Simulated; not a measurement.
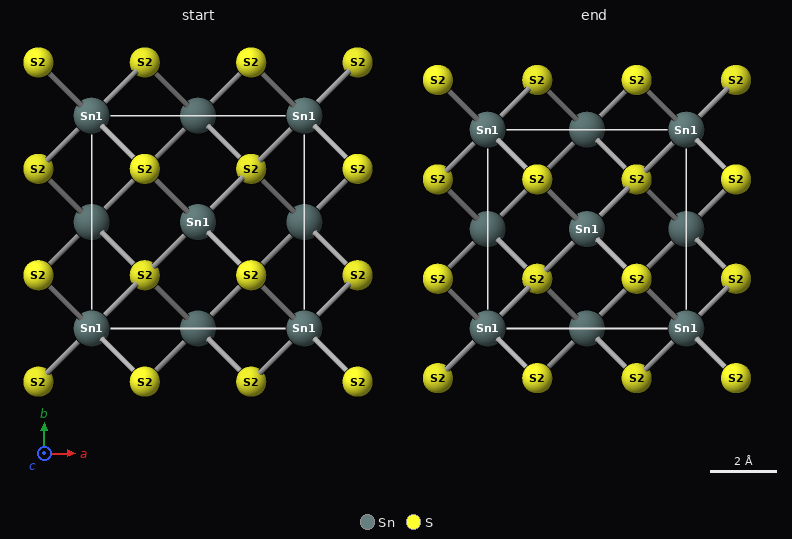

The structure of solid SnS (set up in F-43m) before (left) and after (right) a relaxation, at one scale.

A ball-and-stick model of the conventional cell (4 times the calculation's cell), seen along the c axis. Lengths and directions refer to the drawn axes.

The run lets cell and atoms move.

All numbers below come from Kohn-Sham DFT of a periodic cell, PBE, built-in PAW.

Input file:
```yaml
crystal:
  lattice:
    - [0.0, 3.265142, 3.265142]
    - [3.265142, 0.0, 3.265142]
    - [3.265142, 3.265142, 0.0]
  atoms:
    - { symbol: Sn, position: [0.0, 0.0, 0.0] }
    - { symbol: S, position: [0.25, 0.25, 0.25] }
hamiltonian:
  xc: pbe
  pseudopotentials: { kind: paw }
kpoints:
  mp_grid: { grid: [7, 7, 7] }
scf:
  occupations: { method: fermi_dirac, width: 0.05 }
output:
  forces: true
  stress: true
  eigenvalues: true
  write_density: true
  write_potential: true
  elf: true
  volumetric_format: npy
relax:
  f_tol: 0.01
  max_steps: 40
  cell: { stress_tol: 0.05, p_target: 10.0 }
```

Run as
```bash
dft run input.yaml --threads 2 --pin off --max-ram 5632MiB --backend cpu --events-out ev --progress --plain --runs-dir out
```

Summarise the run.

Answer. No atom moves by more than 0.005 Å relative to the cell. The volume changes by −18.5 %, with a = b = c 6.530 → 6.099 Å (−6.6 %). Some distances before and after: Sn1–S2 2.828 → 2.641 Å. The space group stays F-43m (No. 216). The energy rises by 171 meV per atom in 3 accepted moves (4 points after the start). With the target pressure of 10 GPa, the enthalpy E + pV changes by −232 meV per atom. All forces vanish by symmetry, so only the cell relaxes. Pressure: −0.06 GPa at the start and 9.98 GPa at the end. The SCF was repeated once at an unchanged geometry on a basis and grid sized afresh for the cell, which shifted the energy by 0.7 meV per atom at most.

Timing: the PBE cell relaxation behind this (2 atoms in its input) needed 7.5 s (wall time) on 2 threads of Arm Neoverse V1, with a peak memory of 0.34 GiB. The host was shared with other jobs. The program was a development build.
